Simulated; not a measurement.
System: Al₁₈Ga (slab).

```
Al Ga
1.0
     5.70709    0.00000    0.00000
    -1.42677    9.70148    0.00000
     0.00000    0.00000   21.79037
Al Ga
18 1
Direct
  0.26622 0.06489 0.18357
  0.76622 0.06489 0.18357
  0.33548 0.34192 0.22926
  0.83548 0.34192 0.22926
  0.14933 0.59733 0.23840
  0.64933 0.59733 0.23840
  0.46318 0.85274 0.24754
  0.96318 0.85274 0.24754
  0.03198 0.12771 0.29371
  0.53198 0.12771 0.29371
  0.09979 0.40422 0.34526
  0.59979 0.40422 0.34526
  0.41440 0.65967 0.35245
  0.91440 0.65967 0.35245
  0.22631 0.91108 0.36076
  0.72631 0.91108 0.36076
  0.29624 0.18141 0.40341
  0.79624 0.18141 0.40341
  0.29624 0.18141 0.52227
```

A point of a scan over the structure, not its minimum; not relaxed (largest force 0.5 eV/Å); PAW files of the earlier set (soft_1); the program warned that a starting moment wasn't kept; spin-polarised, but the moments vanished.

Computed with DFT PBE, scalar-relativistic, plane waves, PAW.

Q: What can the converged valence pseudo-density and electron localisation function tell about the bonding?

A: Al–Ga (2.59 Å): the density is about 0.31 e/Å³ at the midpoint, with its minimum of 0.27 e/Å³ about 1.0 Å from Al; the ELF is about 0.75 at the midpoint.
Al–Al (2.87 Å): the density is about 0.2 e/Å³ at the midpoint; the ELF peaks at about 0.80 between the atoms.

Q: Metal or insulator at this level of theory?

A: It has no gap at the Fermi level in this calculation.

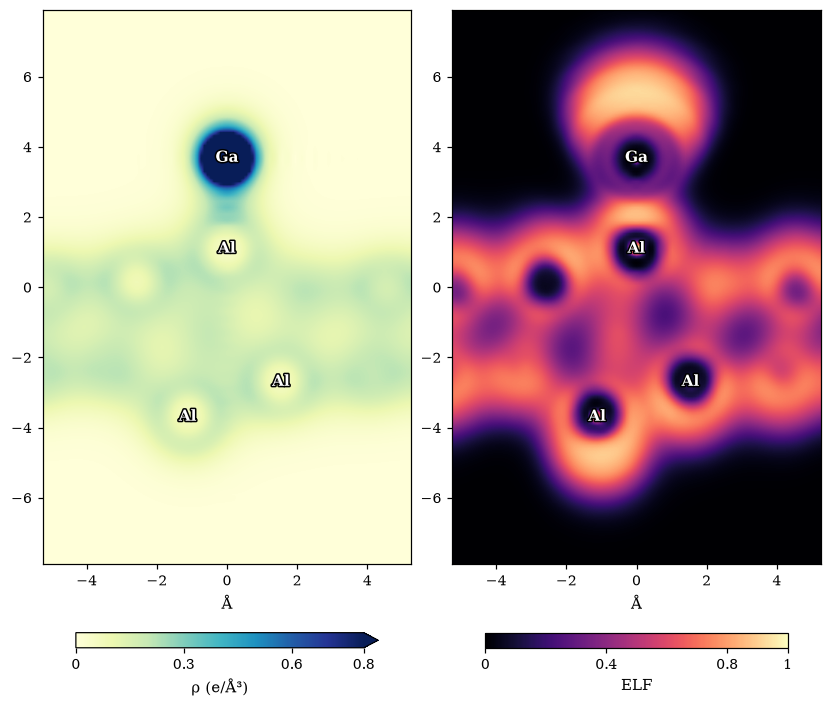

Computed valence pseudo-density and electron localisation function on the (100) plane of the calculation cell, a cut from vacuum to vacuum, in this order. Atoms just off the plane (Al, 0.4 Å away) can leave unmarked features too.

The density is the valence pseudo-density of a PAW calculation; it isn't the true density close to the nuclei.

Time and hardware: a run of the PBE single point behind this (19 atoms in its input) took 4.3 min on one thread of Arm Neoverse V2, with a peak memory of 1.6 GiB. The command was `dft run input.yaml --threads 1 --pin off --max-ram 3072MiB --backend cpu --events-out ev --progress --plain --runs-dir out`. The host was shared, so the time is rough. The program was a development build.
